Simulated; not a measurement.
Take the following structure.

```yaml
crystal:
  lattice:
    - [3.86793, 0.00000, 0.00000]
    - [0.00000, 3.86793, 0.00000]
    - [0.00000, 0.00000, 5.07357]
  atoms:
    - { symbol: Sn, position: [0.00000, 0.50000, 0.22849] }
    - { symbol: Sn, position: [0.50000, 0.00000, 0.77151] }
    - { symbol: O, position: [0.00000, 0.00000, 0.00000] }
    - { symbol: O, position: [0.50000, 0.50000, 0.00000] }
```

**Characterise the structure given above.**

Chemical formula SnO. Its lattice is primitive tetragonal, its space group P4/nmm (No. 129). It has 4 atoms to the cell (2 Sn, 2 O). The neighbours of Sn are four O at 2.25 Å. O is linked to four Sn in a distorted tetrahedral arrangement at 2.25 Å. The bonds build SnO layers parallel to (001).

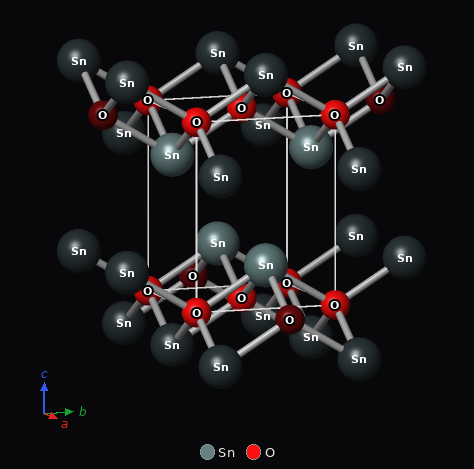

Shown here is a ball-and-stick view of the crystal, taken slightly off an axis. The conventional unit cell is outlined; an atom on or near a face, edge or corner is repeated at each equivalent position. Atoms just outside the outline that bond to atoms inside are added, in fainter colours.

The structure was taken from a structure as deposited in the Crystallography Open Database. What is shown is the relaxed result from DFT PBE, scalar-relativistic, plane waves, PAW.

Time and hardware: the PBE cell relaxation behind this (4 atoms in its input) took 29 s on one thread of Intel Xeon 6975P-C (Granite Rapids), with a peak memory of 0.48 GiB. Launch command: `dft run input.yaml --threads 1 --pin off --max-ram 2560MiB --backend cpu --events-out ev --progress --plain --runs-dir out`. The host was shared, so the time is rough. The program was a development build.
